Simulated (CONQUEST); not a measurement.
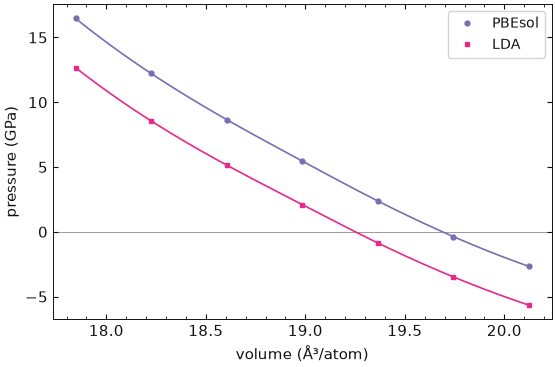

The figure shows the pressure against volume, with one curve for each functional, for TaS₂ (space group P-3m1).

Calculation (CONQUEST 1.3): DFT in numerical atomic orbitals with pseudopotentials, no spin polarisation; energies at scaled volumes of the given cell, shape and fractions fixed, counted from the fit's minimum, third-order Birch-Murnaghan fit. All runs: no spin polarisation.

```tsv
setting	value
k mesh	8×5×5
occupations	Fermi–Dirac
smearing width	0.05 eV
```

Settings that differ: PBEsol: potentials PseudoDojo-NC-PBEsol; LDA: potentials PseudoDojo-NC-LDA.

The numbers behind the figure:

PBEsol:
```csv
volume (Å³/atom),pressure (GPa)
17.85,16.47
18.23,12.22
18.60,8.66
18.98,5.46
19.36,2.38
19.74,-0.37
20.12,-2.67
```

LDA:
```csv
volume (Å³/atom),pressure (GPa)
17.85,12.67
18.23,8.56
18.60,5.15
18.98,2.10
19.36,-0.86
19.74,-3.48
20.12,-5.66
```

Keep in mind: the atomic fractions, and in a volume scan the shape, are frozen while scaling, which makes layered, chain and framework solids too stiff.

Wall-clock times: PBEsol equation of state, 7.6 min on one thread of AMD EPYC 9R45 (Zen 5); LDA equation of state, 9.4 min on one thread of Intel Xeon Platinum 8559C (Emerald Rapids). The times give a sense of scale, and aren't a controlled comparison. The hosts were shared with other jobs, which can slow a run.
